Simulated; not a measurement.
**Ta26AsN27: geometry relaxation (part 1 of 4)**

System: Ta26AsN27 (defect cell, 54 atoms in the cell).
Method: DFT PBE, scalar-relativistic, plane waves, PAW, spin-polarised.

The structure derives from an entry of the Crystallography Open Database.

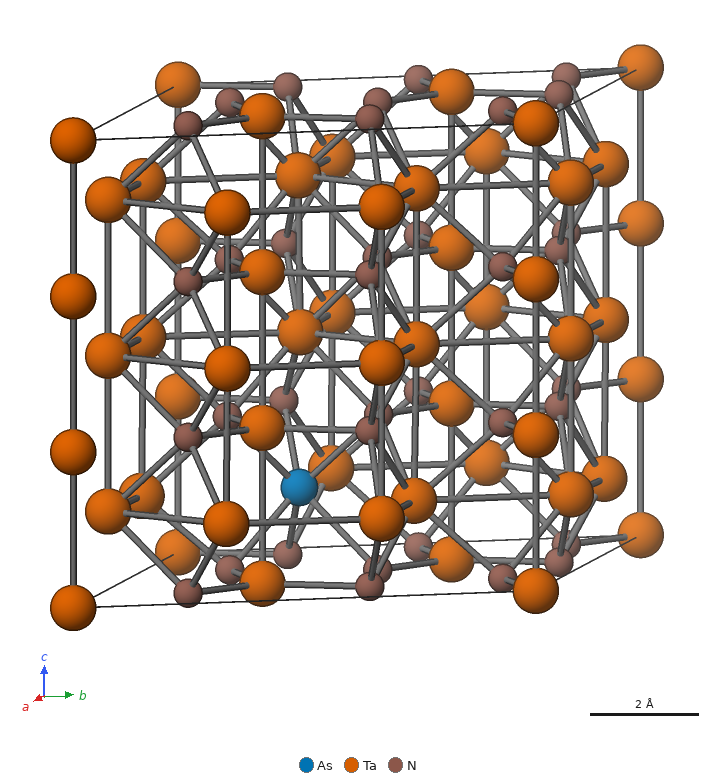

*The structure as given in the input (ball-and-stick view of the cell of the calculation, seen slightly off an axis). An atom can appear more than once, as a periodic image.*

**Input file**
```yaml
crystal:
  lattice:
    - [7.794, 4.499868, 0.0]
    - [-7.794, 4.499868, 0.0]
    - [0.0, 0.0, 8.733]
  atoms:
    - { symbol: As, position: [0.3334968442, 0.3377917111, 0.1658965956], spin: 0.5 }
    - { symbol: Ta, position: [0.3362999442, 0.3402890662, 0.4984114345] }
    - { symbol: Ta, position: [0.339629368, 0.3363897053, 0.834259426] }
    - { symbol: Ta, position: [0.666667, 0.0, 0.166667] }
    - { symbol: Ta, position: [0.666667, 0.0, 0.5] }
    - { symbol: Ta, position: [0.666667, 0.0, 0.833333] }
    - { symbol: Ta, position: [0.0, 0.666667, 0.166667] }
    - { symbol: Ta, position: [0.0, 0.666667, 0.5] }
    - { symbol: Ta, position: [0.0, 0.666667, 0.833333] }
    - { symbol: Ta, position: [0.3340891832, 0.9967033236, 0.1604929776] }
    - { symbol: Ta, position: [0.333333, 1.0, 0.5] }
    - { symbol: Ta, position: [0.333333, 1.0, 0.833333] }
    - { symbol: Ta, position: [0.6662551083, 0.6608942319, 0.1654331896] }
    - { symbol: Ta, position: [0.666667, 0.666667, 0.5] }
    - { symbol: Ta, position: [0.666667, 0.666667, 0.833333] }
    - { symbol: Ta, position: [-0.0030332422, 0.329997644, 0.1673440036] }
    - { symbol: Ta, position: [0.0, 0.333333, 0.5] }
    - { symbol: Ta, position: [0.0, 0.333333, 0.833333] }
    - { symbol: Ta, position: [0.0, 0.0, 0.0] }
    - { symbol: Ta, position: [0.0, 0.0, 0.333333] }
    - { symbol: Ta, position: [0.0, 0.0, 0.666667] }
    - { symbol: Ta, position: [0.333333, 0.666667, 0.0] }
    - { symbol: Ta, position: [0.333333, 0.666667, 0.333333] }
    - { symbol: Ta, position: [0.333333, 0.666667, 0.666667] }
    - { symbol: Ta, position: [0.666667, 0.333333, 0.0] }
    - { symbol: Ta, position: [0.666667, 0.333333, 0.333333] }
    - { symbol: Ta, position: [0.666667, 0.333333, 0.666667] }
    - { symbol: "N", position: [0.13095, 0.86905, 0.0] }
    - { symbol: "N", position: [0.13095, 0.86905, 0.333333] }
    - { symbol: "N", position: [0.13095, 0.86905, 0.666667] }
    - { symbol: "N", position: [0.46535364, 0.5370181518, -0.0017262477], spin: 0.5 }
    - { symbol: "N", position: [0.4672839107, 0.5392509883, 0.3303691276], spin: 0.5 }
    - { symbol: "N", position: [0.464283, 0.535717, 0.666667] }
    - { symbol: "N", position: [0.797617, 0.202383, 0.0] }
    - { symbol: "N", position: [0.797617, 0.202383, 0.333333] }
    - { symbol: "N", position: [0.797617, 0.202383, 0.666667] }
    - { symbol: "N", position: [0.4102139885, 0.2047094716, 0.0035842763], spin: 0.5 }
    - { symbol: "N", position: [0.4016133562, 0.1974708629, 0.3309090551], spin: 0.5 }
    - { symbol: "N", position: [0.404767, 0.202383, 0.666667] }
    - { symbol: "N", position: [0.7381, 0.86905, 0.0] }
    - { symbol: "N", position: [0.7381, 0.86905, 0.333333] }
    - { symbol: "N", position: [0.7381, 0.86905, 0.666667] }
    - { symbol: "N", position: [0.071433, 0.535717, 0.0] }
    - { symbol: "N", position: [0.071433, 0.535717, 0.333333] }
    - { symbol: "N", position: [0.071433, 0.535717, 0.666667] }
    - { symbol: "N", position: [0.1346651164, 0.2673689998, 0.0013531899], spin: 0.5 }
    - { symbol: "N", position: [0.1233000068, 0.2567240406, 0.3298676654], spin: 0.5 }
    - { symbol: "N", position: [0.13095, 0.2619, 0.666667] }
    - { symbol: "N", position: [0.464283, 0.928567, 0.0] }
    - { symbol: "N", position: [0.464283, 0.928567, 0.333333] }
    - { symbol: "N", position: [0.464283, 0.928567, 0.666667] }
    - { symbol: "N", position: [0.797617, 0.595233, 0.0] }
    - { symbol: "N", position: [0.797617, 0.595233, 0.333333] }
    - { symbol: "N", position: [0.797617, 0.595233, 0.666667] }
magnetization:
  spin_polarized: true
basis:
  ecutwfc: 420
  fft_grid_basis: typed
kpoints:
  mp_grid: { grid: [3, 3, 2] }
hamiltonian:
  xc: pbe
  pseudopotentials: { kind: paw }
scf:
  occupations: { method: gaussian, width: 0.05 }
output:
  forces: true
  stress: false
  eigenvalues: false
  bader: false
  write_density: false
  volumetric_format: npy
  populations: true
relax:
  adjacent_minimum: "off"
  max_steps: 30
  f_tol: 0.05
```

Command:
```bash
dft run input.yaml --threads 8 --pin off --max-ram 16384MiB --backend cpu --events-out ev --progress --plain --runs-dir out
```

**What the program printed**
```
settings of this run that can trade accuracy for cost: output.eigenvalues: false. Do not mix this run's numbers with those of runs without the same settings; the input reference describes each key
Engine: dft, x86_64-unknown-linux-gnu
Pseudopotentials: kind: paw
Pseudopotential: As, paw, valence charge 15, recommended cutoff 420 eV (normal), As.paw
Pseudopotential: Ta, paw, valence charge 13, recommended cutoff 420 eV (normal), Ta.paw
Pseudopotential: N, paw, valence charge 5, recommended cutoff 420 eV (normal), N.paw
Functional definition: PBE
  parameter kappa = 0.804
  parameter beta = 0.06672455060314922
  exchange = pbe_x(kappa = kappa, mu = beta*pi^2/3)
  correlation = pbe_c(beta = beta)
Crystal: 54 atoms, lattice volume = 612.567 Å³
Basis set: ecut = 420 eV, 11897 PW (Γ), exchange–correlation on 128×128×120 points (8 copies of the dense FFT grid, shifted against one another)
Bands: 300, of which v1, the nominal top of the filled ones, is band 244 counted from 1 (243 counted from 0)
Symmetry: 1 space group operations
Space group: P1 (ITA 1), of the structure as read, at distance tolerance 8.5e-5 Å
Magnetic group: BNS 1.1 (UNI 1), of the structure as read, at distance tolerance 8.5e-5 Å
k-points: 10 of 18 (time reversal used)
Non-local potential: As, projectors of the file, l = 0: 2, l = 1: 2, l = 2: 3, l = 3: 1
Non-local potential: Ta, projectors of the file, l = 0: 3, l = 1: 2, l = 2: 2, l = 3: 1
Non-local potential: N, projectors of the file, l = 0: 2, l = 1: 2, l = 2: 1
PAW form: soft (Blöchl's): semilocal exchange-correlation on the pseudo side does not see the compensation charge
PAW one-centre angular grid: As, 590 points (default); XC on 64 Gauss nodes
PAW one-centre angular grid: Ta, 590 points (default); XC on 64 Gauss nodes
PAW one-centre angular grid: N, 110 points (default); XC on 64 Gauss nodes
Initial density: superposition of atomic densities (chi_scale 0.1, normalization cell, long waves kept (reshape's long-wave potential 0.29 eV rms))
Starting moments: Σ|m| = 3.5 μB on 7 of 54 sites
Initial wavefunctions: pseudopotential atomic-orbital guess
Functional: x = pbe(κ = 0.804, μ = 0.2195149727645171), c = pbe(β = 0.06672455060314922)
SCF iter   1: F=—  HF=-273512.553368 eV  |F-HF|=—  |Δ(HF+E_count)|=         —  Δρ=4.23e-2 (↑4.23e-2 ↓3.76e-2)  dr2=1.06e2  dr2_m=5.11e-1  M=0.097 μB ∫|m|=1.104 μB  β_m=0.30  ethr=3.10e-3  ⟨swp⟩=6.1  Hψ=22175  notcnv=0  defer=144
Mixer restart at iter 1: flushing history
preconditioner: auto → Resta (q_TF=auto, 2.627 Å⁻¹)  ε∞=7.4  [insulator: Δε(μ)=0.195 eV  Ē_g=9.762 eV  σ=0.050 eV  W_gap=0.66  n_scr=198 (ndim 8)  ℏωp=24.7 eV  f_vac=0.000  D(μ)=4.12/eV (n_scr^D=20)  ε∞_Penn≈7.4]
spin=Collinear: Resta preconditioning applied to the charge; magnetization (m = ρ↑ − ρ↓) channel mixes plain (no charge-response kernel on spin).
SCF iter   2: F=—  HF=-273505.024932 eV  |F-HF|=—  |Δ(HF+E_count)|=    7.53e0  Δρ=2.31e-2 (↑2.31e-2 ↓2.30e-2)  dr2=2.21e1  dr2_m=3.03e-1  M=0.182 μB ∫|m|=0.778 μB  β_m=0.43  ethr=3.10e-3  ⟨swp⟩=3.0  Hψ=9557  notcnv=0  defer=1011
preconditioner: auto → Kerker (q_TF=auto, 2.627 Å⁻¹)  [metal: Δε(μ)=0.010 eV  Ē_g=9.617 eV  σ=0.050 eV  W_gap=0.11  n_scr=198 (ndim 8)  ℏωp=24.7 eV  f_vac=0.000  D(μ)=11.46/eV (n_scr^D=70)]
spin=Collinear: Kerker preconditioning applied to the charge; magnetization (m = ρ↑ − ρ↓) channel mixes plain (no charge-response kernel on spin).
SCF iter   3: F=—  HF=-273514.990260 eV  |F-HF|=—  |Δ(HF+E_count)|=    9.97e0  Δρ=1.38e-2 (↑1.12e-2 ↓1.38e-2)  dr2=3.39e0  dr2_m=8.62e-2  M=0.083 μB ∫|m|=0.392 μB  β_m=0.71  ethr=3.10e-3  ⟨swp⟩=3.1  Hψ=8991  notcnv=0  defer=998
SCF iter   4: F=—  HF=-273519.421760 eV  |F-HF|=—  |Δ(HF+E_count)|=    4.43e0  Δρ=3.21e-3 (↑3.21e-3 ↓2.84e-3)  dr2=4.27e-1  dr2_m=1.40e-3  M=0.002 μB ∫|m|=0.098 μB  β_m=0.67  ethr=6.95e-4  ⟨swp⟩=3.8  Hψ=10970  notcnv=0  defer=997
SCF iter   5: F=—  HF=-273519.424032 eV  |F-HF|=—  |Δ(HF+E_count)|=   2.27e-3  Δρ=1.61e-3 (↑1.61e-3 ↓1.44e-3)  dr2=9.78e-2  dr2_m=4.68e-4  M=0.001 μB ∫|m|=0.059 μB  β_m=0.75  ethr=8.75e-5  ⟨swp⟩=2.9  Hψ=10861  notcnv=0  defer=995
SCF iter   6: F=—  HF=-273519.438014 eV  |F-HF|=—  |Δ(HF+E_count)|=         —  Δρ=4.16e-4 (↑3.85e-4 ↓4.16e-4)  dr2=5.24e-3  dr2_m=5.89e-5  M=0.001 μB ∫|m|=0.017 μB  β_m=0.75  ethr=2.00e-5  ⟨swp⟩=2.0  Hψ=10362  notcnv=0  defer=995
Mixer restart at iter 6: flushing history
SCF iter   7: F=—  HF=-273519.438700 eV  |F-HF|=—  |Δ(HF+E_count)|=   6.86e-4  Δρ=2.13e-4 (↑2.13e-4 ↓2.00e-4)  dr2=1.67e-3  dr2_m=1.19e-5  M=0.001 μB ∫|m|=0.009 μB  β_m=0.87  ethr=1.07e-6  ⟨swp⟩=2.0  Hψ=10336  notcnv=0  defer=995
SCF iter   8: F=—  HF=-273519.438710 eV  |F-HF|=—  |Δ(HF+E_count)|=   9.98e-6  Δρ=8.30e-5 (↑8.18e-5 ↓8.30e-5)  dr2=3.15e-4  dr2_m=6.22e-7  M=0.000 μB ∫|m|=0.003 μB  β_m=0.81  ethr=3.43e-7  ⟨swp⟩=2.0  Hψ=10357  notcnv=0  defer=995
SCF iter   9: F=—  HF=-273519.438593 eV  |F-HF|=—  |Δ(HF+E_count)|=   1.16e-4  Δρ=2.08e-5 (↑2.08e-5 ↓1.87e-5)  dr2=1.59e-5  dr2_m=1.05e-7  M=0.000 μB ∫|m|=0.001 μB  β_m=0.77  ethr=6.46e-8  ⟨swp⟩=2.0  Hψ=10362  notcnv=0  defer=995
SCF iter  10: F=-273519.438590 eV  HF=-273519.438593 eV  |F-HF|=2.83e-6  |Δ(HF+E_count)|=   1.73e-7  Δρ=9.41e-6 (↑8.48e-6 ↓9.41e-6)  dr2=3.88e-6  dr2_m=4.34e-8  M=-0.000 μB ∫|m|=0.000 μB  ethr=3.26e-9  ⟨swp⟩=1.0  Hψ=16444  notcnv=0
WARN: the starting moments were not kept: the SCF closed with an absolute magnetisation of 4.4e-4 μB, where they sum to 3.5 μB in size (7 sites). That is at most 0.1 of that sum. Measured as dr2_m measures the in/out step, that magnetisation stands 8.9e-9 eV from none, at or under the dr2_threshold of 6.3e-5 eV: it is no larger than a step whose dr2_m would equal this threshold. The system may hold no moment; this SCF shows only that its start led to no more than that. To try another start: raise the starting moments (crystal.atoms[].spin, magnetization.per_species, magnetization.initial_magnetization, or on a non-collinear deck that types none of these the spinor_matrix: blocks that start its atoms; where the total moment is fixed, keep their sum and leave initial_magnetization as it is; typed ones take the place of any that the run laid by itself, positive ones on a crystal's lanthanoids without a Hubbard term where scf.initial_density.shell_occupations: [] is typed) or, if the notice of its spin-set hold's release reads "site moments contracting" or "site moments show no strong build", lengthen the hold (scf.mixing.spin_hold: { on: { confirm: 4 } }). Each may lead to a state that holds a moment. A second SCF, from the converged charge density, with the starting moments and any scf.initial_density.shell_occupations laid on it anew, would have followed, and was not run: the deck does not ask for one (magnetization.retry_lost_moments is false, the default). To let it run, set magnetization.retry_lost_moments: true and run the deck again, where that key's refused combinations let it; where memory then withholds it, that run's warning says so.
SCF 1 converged in 10 iterations: F = -273519.438590 eV  dr2 = 3.88e-6
  greatest PAW one-centre occupation: 1.000 electrons in one spin orbital (limit 2), on the As atom at site 0 (counted from 0), in its partial waves of l = 2
relax step   1: F+E_penalty+E_count = -273519.43859030 eV  Δ(F+E_penalty+E_count) = +0.000e0 eV  max|allowed force component| = 1.776e0 eV/Å  Δτ_max = 0.0000 Å  (10 SCF iters, dr2 threshold 6.25e-5 eV, accepted)
Initial density: handed on by an earlier stage of this run
Starting moments: Σ|m| = 3.5 μB on 7 of 54 sites; this step starts from the density that it was given
Initial wavefunctions: those handed on with the density
iter 1 solved again at ethr=8.16e-5 eV; its pass at ethr=3.10e-3 eV (dr2=3.98e-1 eV) is discarded
SCF iter   1: F=—  HF=-273519.868465 eV  |F-HF|=—  |Δ(HF+E_count)|=         —  Δρ=3.79e-3 (↑3.56e-3 ↓3.79e-3)  dr2=4.07e-1  dr2_m=1.39e-2  M=-0.000 μB ∫|m|=0.075 μB  β_m=0.30  ethr=8.16e-5  ⟨swp⟩=2.1  Hψ=17888  notcnv=0  defer=964
preconditioner: auto → Resta (q_TF=auto, 2.627 Å⁻¹)  ε∞=7.6  [insulator: Δε(μ)=0.144 eV  Ē_g=9.626 eV  σ=0.050 eV  W_gap=0.96  n_scr=198 (ndim 8)  ℏωp=24.7 eV  f_vac=0.000  D(μ)=1.13/eV (n_scr^D=0)  ε∞_Penn≈7.6]
spin=Collinear: Resta preconditioning applied to the charge; magnetization (m = ρ↑ − ρ↓) channel mixes plain (no charge-response kernel on spin).
SCF iter   2: F=—  HF=-273519.853546 eV  |F-HF|=—  |Δ(HF+E_count)|=   1.49e-2  Δρ=2.60e-3 (↑2.44e-3 ↓2.60e-3)  dr2=1.40e-1  dr2_m=7.69e-3  M=-0.000 μB ∫|m|=0.056 μB  β_m=0.53  ethr=8.16e-5  ⟨swp⟩=1.1  Hψ=6001  notcnv=0  defer=964
SCF iter   3: F=—  HF=-273519.845775 eV  |F-HF|=—  |Δ(HF+E_count)|=   7.77e-3  Δρ=7.74e-4 (↑7.36e-4 ↓7.74e-4)  dr2=1.11e-2  dr2_m=7.23e-4  M=-0.000 μB ∫|m|=0.018 μB  β_m=0.64  ethr=2.86e-5  ⟨swp⟩=2.0  Hψ=8337  notcnv=0  defer=964
SCF iter   4: F=—  HF=-273519.845051 eV  |F-HF|=—  |Δ(HF+E_count)|=   7.25e-4  Δρ=1.46e-4 (↑1.46e-4 ↓1.36e-4)  dr2=4.22e-4  dr2_m=5.12e-6  M=-0.000 μB ∫|m|=0.002 μB  β_m=0.70  ethr=2.28e-6  ⟨swp⟩=2.0  Hψ=8508  notcnv=0  defer=964
iter 5 did not close the SCF: its close was put off for a magnetic moment that had not settled (scf_convergence_deferred on its scf_iter line)
SCF iter   5: F=-273519.845055 eV  HF=-273519.845096 eV  |F-HF|=4.03e-5  |Δ(HF+E_count)|=   4.49e-5  Δρ=5.34e-5 (↑5.34e-5 ↓5.09e-5)  dr2=7.09e-5  dr2_m=5.63e-7  M=0.000 μB ∫|m|=0.001 μB  β_m=0.77  ethr=2.05e-8  ⟨swp⟩=2.2  Hψ=19437  notcnv=0
SCF iter   6: F=-273519.845084 eV  HF=-273519.845087 eV  |F-HF|=2.49e-6  |Δ(HF+E_count)|=   8.98e-6  Δρ=1.08e-5 (↑1.08e-5 ↓1.08e-5)  dr2=3.94e-6  dr2_m=3.89e-8  M=0.000 μB ∫|m|=0.000 μB  ethr=1.45e-8  ⟨swp⟩=2.0  Hψ=16646  notcnv=0
the starting moments were not kept: the SCF closed with an absolute magnetisation of 2.7e-4 μB, where they sum to 3.5 μB in size (7 sites). That is at most 0.1 of that sum. Measured as dr2_m measures the in/out step, that magnetisation stands 1.6e-9 eV from none, at or under the dr2_threshold of 1.0e-4 eV: it is no larger than a step whose dr2_m would equal this threshold.
SCF 2 converged in 6 iterations: F = -273519.845084 eV  dr2 = 3.94e-6
relax step   2: F+E_penalty+E_count = -273519.84508409 eV  Δ(F+E_penalty+E_count) = -4.065e-1 eV  max|allowed force component| = 7.742e-1 eV/Å  Δτ_max = 0.1036 Å  (6 SCF iters, dr2 threshold 1.00e-4 eV, accepted)
```

Cost: the run behind this (54 atoms in its input) took 3.2 min of wall time on 8 threads of Intel Xeon 6975P-C (Granite Rapids), with a peak memory of 7.3 GiB. The host was shared, so the time is rough. The program was a development build.
